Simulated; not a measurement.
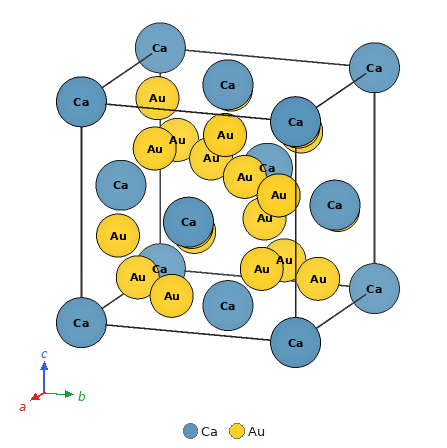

Spheres-only drawing of the structure, looking slightly off an axis. The frame is the conventional unit cell; atoms at its boundary are shown with their periodic copies.

CaAu$_{5}$, space group F-43m (No. 216), a = 7.864 Å, b = 7.864 Å, c = 7.864 Å, α = 90.00°, β = 90.00°, γ = 90.00°. The structure comes from a structure as deposited in the Crystallography Open Database. Earlier steps of the study may have refined or changed the cell and positions. A calculation with the program used it as input.

This one geometry was computed with an electronic-structure code (DFT, plane waves, PAW) at four levels of theory: PBEsol, r2SCAN, PBE and PBE with spin-orbit coupling.

**Which level gives the highest pressure at this volume, and what does that say about its equilibrium volume?**

Highest: PBE (0.0 GPa), which points to the largest equilibrium volume. Lowest, with the smallest volume: PBEsol (-5.9 GPa). Levels within 0.5 GPa of each other can't be told apart.

**How does the band gap change with the level of theory?**

All levels give a metal.

**Collect the results in a table.**

| level | cutoff (eV) | k-mesh of the run's cell | gap (eV) | pressure (GPa) |
| --- | --- | --- | --- | --- |
| PBEsol | 420 | 8×8×8 | metal | -5.9 |
| r2SCAN | 500 | 8×8×8 | metal | -2.8 |
| PBE | 420 | 8×8×8 | metal | 0.0 |
| PBE with spin-orbit coupling | 420 | 8×8×8 | metal | -1.1 |

Gaps are taken on the k-mesh, the band path or extra points of each run.

Wall times with 6 atoms in the input: PBE single point, 2.5 min; PBEsol single point, 2.7 min; r2SCAN single point, 4.1 min; PBE single point with spin-orbit coupling, 7.3 min. They ran on one thread of Arm Neoverse V1. Launch command: `dft run input.yaml --threads 1 --pin off --max-ram 2560MiB --backend cpu --events-out ev --progress --plain --runs-dir out`. This isn't a like-for-like benchmark. The hosts were shared, and the program was a development build.
